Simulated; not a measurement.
A periodic structure is given below.

```
Ag I
1.0
     4.63075    0.00000    0.00000
     0.00000    4.63075    0.00000
     0.00000    0.00000    6.48352
Ag I
2 2
Direct
  0.00000 0.00000 0.00000
  0.50000 0.50000 0.00000
  0.00000 0.50000 0.70805
  0.50000 0.00000 0.29195
```

> Describe what this structure looks like.

Its composition is AgI. Space group P4/nmm (No. 129), lattice primitive tetragonal. Cell content: 2 Ag, 2 I, that is 2 formula units. Each Ag has four I in a distorted tetrahedral arrangement at 2.99 Å. Each I atom has four Ag at 2.99 Å around it. The contacts within bonding distance build AgI layers parallel to (001).

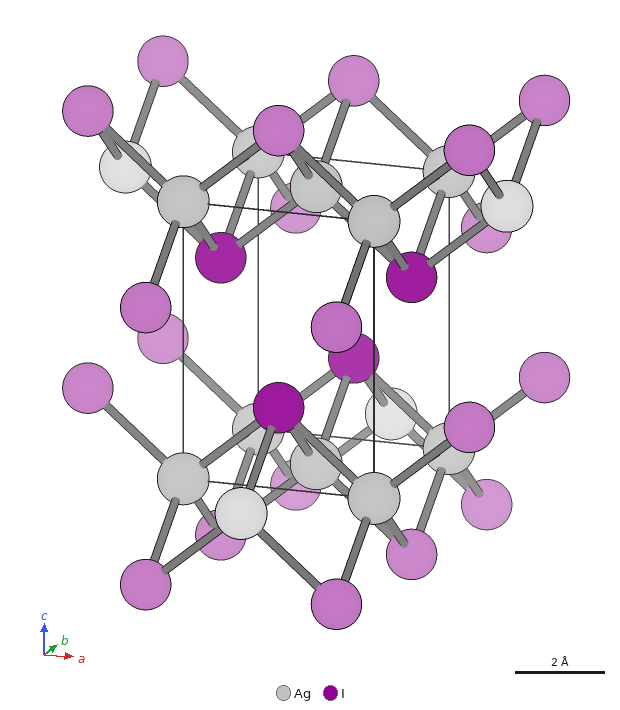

Structure drawing (ball-and-stick), viewed slightly off an axis. Atoms at the boundary of the conventional unit cell (the box) are drawn once for each face, edge or corner they touch. Atoms of adjacent cells appear where they bond to atoms in the box, in fainter colours. Colours: silver light grey, iodine pink.

Its origin is a structure listed in the Materials Project. The cell was then strained or its atoms displaced on purpose. It went into a calculation with the program.

Cost: the PBE single point behind this (4 atoms in its input) took 8.7 s (wall time) on one thread (processor not recorded). The program was a development build.
